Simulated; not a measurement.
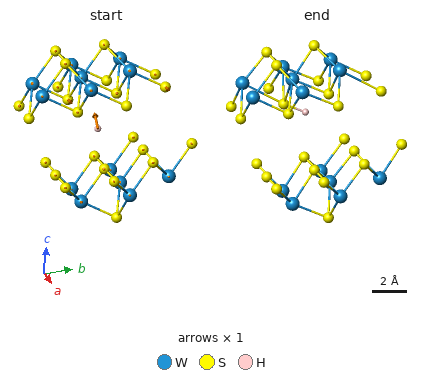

The structure of a defect cell of composition HW4S8 (cell charge −1) before (left) and after (right) a relaxation, at one scale. The orange arrows give the displacements, at their true length.

A ball-and-stick model of the atoms within 5.8 Å of the atom that moves most (axes of the cell of the calculation, reduced to other axes), seen slightly off an axis. Lengths and directions refer to the drawn axes.

Case: H interstitial, charge -1, atoms relaxed.

Theory: DFT PBE, scalar-relativistic, plane waves, PAW. Set-up: plane-wave cutoff 420 eV; k-point mesh 3 × 3 × 3; occupations gaussian; smearing width 0.02 eV; no spin polarisation; atoms relaxed in a fixed cell; force threshold 0.02 eV/Å; at most 60 steps.

Q: What changed between the two?

A: The H atom moves most: 1.23 Å along [−2 0 1]. By element the largest moves are H 1.23 Å, S 0.39 Å, W 0.16 Å. The cell doesn't change. Among the contacts that change: H–S 2.525 → 1.449 Å, S–W 2.420 → 2.897 Å, W–W 3.188 → 3.275 Å, W–W 3.188 → 3.101 Å. New near contacts form, among them: H–S (2.52 → 1.45 Å). Among the angles between lasting bonds that change: W–S–W 82.4° → 72.9°, S–W–S 81.0° → 88.8°, S–W–S 135.3° → 141.7°. Over 13 accepted moves (14 points after the start) the energy falls by 0.659 eV per cell of the calculation. The largest force component goes from 0.68 to 0.0034 eV/Å. The line search rejected the trial step at point 10 of the run, counted from 0.

Limits of the set-up: the periodic images lie only 6.4 Å apart, so the values are limited by the cell's size; the cell is charged, on a uniform background, and energies carry no finite-size correction.

Timing: a run of the PBE relaxation behind this (13 atoms in its input) took 1.8 min of wall time on 4 threads of Intel Xeon Platinum 8175M (Skylake/Cascade Lake), with a peak memory of 0.88 GiB. Command: `dft run input.yaml --threads 4 --pin off --max-ram 8192MiB --backend cpu --events-out ev --progress --plain --runs-dir out`. The host was shared with other jobs. The program was a development build.
